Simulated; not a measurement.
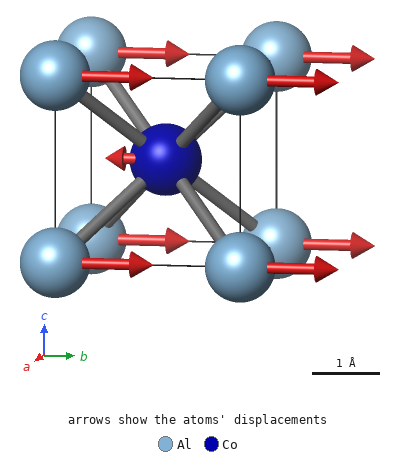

The lowest optical mode of solid AlCo, space group Pm-3m (No. 221), at the zone centre. The red arrows give the relative displacements of the atoms. A ball-and-stick model of the cell of the calculation, seen slightly off an axis.

Level of theory: DFT PBE, scalar-relativistic, plane waves, PAW. Settings: plane-wave cutoff 420 eV; k-point mesh 20 × 20 × 20; occupations fermi dirac; smearing width 0.15 eV; no spin polarisation.

The frequencies depend somewhat on the k-mesh and the smearing.

Is this crystal at a minimum with respect to the drawn distortion?

Yes: this softest mode has a real frequency, and so have all others here. That speaks for this wave vector alone: the rest of the zone isn't judged here. This is the T₁u mode (triply degenerate; one member of the set is drawn) at 325 cm⁻¹, the only optical level, infrared-active by symmetry. The Al sublattice moves against the Co sublattice, along b; the kinetic energy is shared as Al 69 %, Co 31 %. In this calculation the crystal has no gap, so free carriers would screen its infrared response.

Limits of the set-up: an element that often carries a moment was run without spin polarisation.

The PBE phonon run behind this took 1.8 min of wall time on one thread of Intel Xeon at 2.5 GHz (Skylake/Cascade Lake), with a peak memory of 1 GiB. The command was `dft run input.yaml --threads 1 --pin off --max-ram 2560MiB --backend cpu --events-out ev --progress --plain --runs-dir out`. The host was shared, so the time is rough. The program was a development build.
